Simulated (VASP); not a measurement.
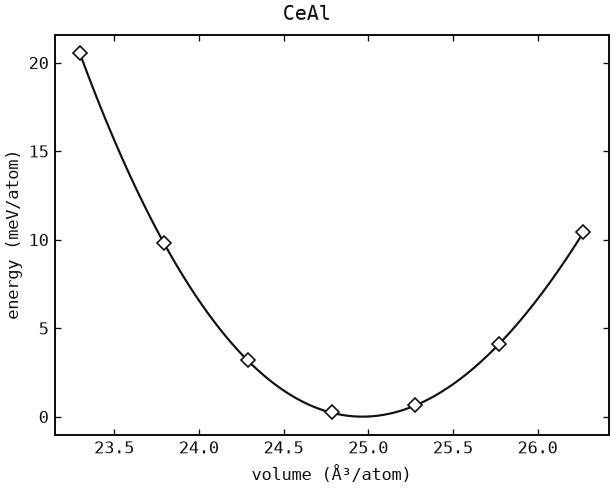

The plot gives the computed energy against volume for CeAl, space group Pm-3m (No. 221).

Structure:
```cif
data_structure
_symmetry_space_group_name_H-M 'P 1'
_symmetry_Int_Tables_number 1
_cell_length_a 3.6734
_cell_length_b 3.6734
_cell_length_c 3.6734
_cell_angle_alpha 90.000
_cell_angle_beta 90.000
_cell_angle_gamma 90.000
_cell_volume 49.57
loop_
_atom_site_label
_atom_site_type_symbol
_atom_site_fract_x
_atom_site_fract_y
_atom_site_fract_z
_atom_site_occupancy
Ce1 Ce 0.50000 0.50000 0.50000 1
Al1 Al 0.00000 0.00000 0.00000 1
```

Computed with VASP 6.6.1: plane-wave DFT, collinear spins; energies at scaled volumes of the given cell, shape and fractions fixed, counted from the fit's minimum, third-order Birch-Murnaghan fit. Level: PBE, collinear spin.

- k mesh: 7×7×7
- occupations: Fermi–Dirac
- smearing width: 0.05 eV
- potentials: VASP PAW PBE potentials, recommended
- wave cutoff: 520 eV

From this curve and the settings, what does the calculation give for the pressure at the same points?

The pressure falls from 4.04 GPa at volume 23.30 Å³/atom to −2.52 GPa at 26.27 Å³/atom, and changes sign near 24.93 Å³/atom.

| volume (Å³/atom) | pressure (GPa) |
| --- | --- |
| 23.30 | 4.04 |
| 23.79 | 2.68 |
| 24.29 | 1.44 |
| 24.78 | 0.31 |
| 25.28 | −0.72 |
| 25.77 | −1.67 |
| 26.27 | −2.52 |

Limits of the calculation: may lie on a higher state.

Wall times with 2 atoms in the input: PBE equation of state (7 runs), 66 s to 10 min each; PBE single point, 93 s. They ran on one MPI rank of AMD EPYC 7R43 (Zen 3). Launch command: `mpirun -np 1 vasp_std > vasp.out`. Each time covers all that its run computed. The hosts were shared with other jobs, which can slow a run.
